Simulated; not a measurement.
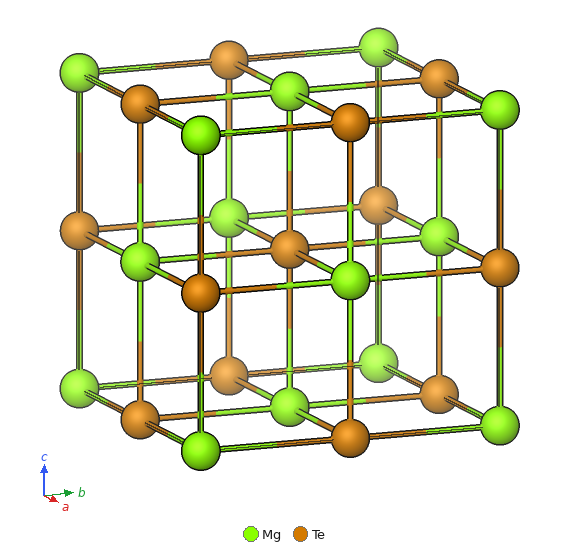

We look at a ball-and-stick model of the crystal slightly off an axis. Thin lines show the conventional unit cell, with boundary atoms drawn in all their periodic places.

What is the formula unit?

Answer. MgTe. The cell holds 4 Mg, 4 Te, counting shared atoms by their share.

Which Bravais lattice does it have?

Answer. Face-centred cubic.

What is the Hermann-Mauguin symbol of the space group?

Answer. Fm-3m (No. 225), with Mg on 4a and Te on 4b.

Name the structure type.

Answer. Rock salt (NaCl type).

What lies around Te?

Answer. Six Mg in an octahedral arrangement.

What kind of network do the bonds form?

Answer. The bonds build a three-dimensional framework.

Its origin is a structure listed in the Materials Project. The cell was then strained or its atoms displaced on purpose. An electronic-structure calculation with the program was run on it.

At this level of theory the cell isn't at rest (stretched, at -6 GPa), so its distances can differ from those at equilibrium, the more so the softer the solid.

Cost: the PBEsol single point behind this (2 atoms in its input) took 2.1 s on one thread (processor not recorded). The command was `dft run input.yaml --threads 1 --pin off --max-ram 1331MiB --backend cpu --events-out ev --progress --plain --runs-dir out`. The program was a development build.
